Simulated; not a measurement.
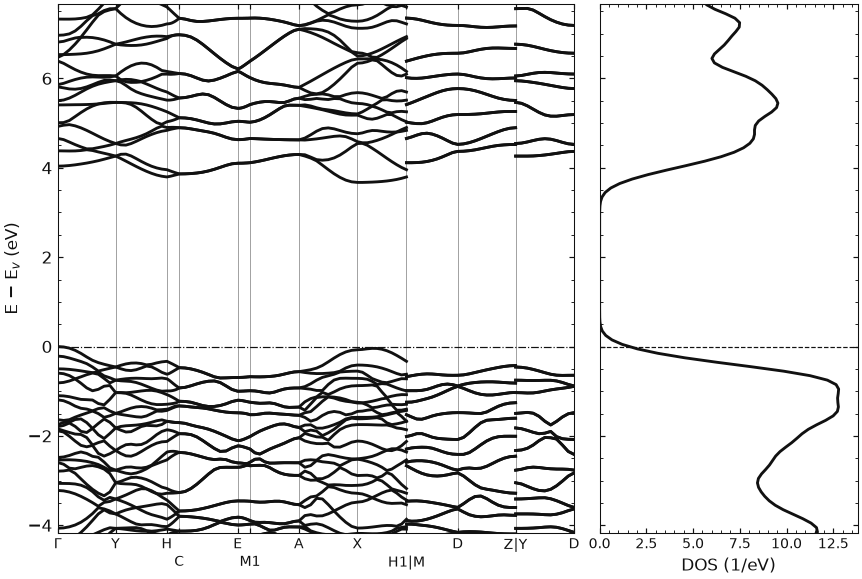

Band structure and density of states. Energies are counted from the top of the valence band. The DOS curve is built from the levels of the k mesh with Gaussians 0.55 eV wide, which also blur the band edges; ripples of that width can come from the mesh.

Question: Which system does the plot belong to?
A. monoclinic ZrO₂, space group P2_1/c (No. 14), 12 atoms in the cell (a = 5.15 Å, b = 5.20 Å, c = 5.32 Å, α = 90.00°, β = 99.16°, γ = 90.00°); PBE
B. CaNi₂As₂, space group I4/mmm (No. 139), 5 atoms in the primitive cell (a = 4.057 Å, c = 9.946 Å (tetragonal axes)); LDA+SOC
C. rocksalt MgSe, space group Fm-3m (No. 225), 2 atoms in the primitive cell (cubic a = 5.451 Å); PBE0

Answer: A. A wide-gap semiconductor or insulator. The gap along this path is 3.67 eV, from the valence-band top at Γ to the conduction-band bottom at X; the smallest direct gap, between X and H1, is only slightly larger at 3.72 eV. At X the top valence band lies only 0.07 eV lower. The top valence level at Γ is a single band, not degenerate (spin aside). The top valence band spans 0.7 eV and the lowest conduction band 0.8 eV.

PBE, built-in PAW, no spin polarisation, no spin-orbit coupling, 5×5×5 k mesh, 420 eV cutoff, Fermi-Dirac smearing of 0.05 eV.

LDA, GGA and most meta-GGA functionals understate gaps. The cell is at 5 GPa in this functional. In reduced coordinates of the cell that was run, Y is (0, 0, 0.5), H is (−0.434, 0, 0.571), C is (−0.5, 0, 0.5), E is (−0.5, 0.5, 0.5), M1 is (−0.566, 0.5, 0.429), A is (−0.5, 0.5, 0), X is (−0.5, 0, 0), H1 is (−0.566, 0, 0.429), M is (−0.434, 0.5, 0.571), D is (0, 0.5, 0.5) and Z is (0, 0.5, 0).

Wall time of the runs: PBE band structure (12 atoms), 34 s on 2 threads of Arm Neoverse V1; PBE0 band structure (2 atoms), 55 s on one NVIDIA H100 GPU, with 2 threads of AMD EPYC 7R13 (Zen 3); LDA band structure with spin-orbit coupling (5 atoms), 16 min on 2 threads of Arm Neoverse N1. The times give a sense of scale, and aren't a controlled comparison. The hosts were shared with other jobs. The program was a development build.
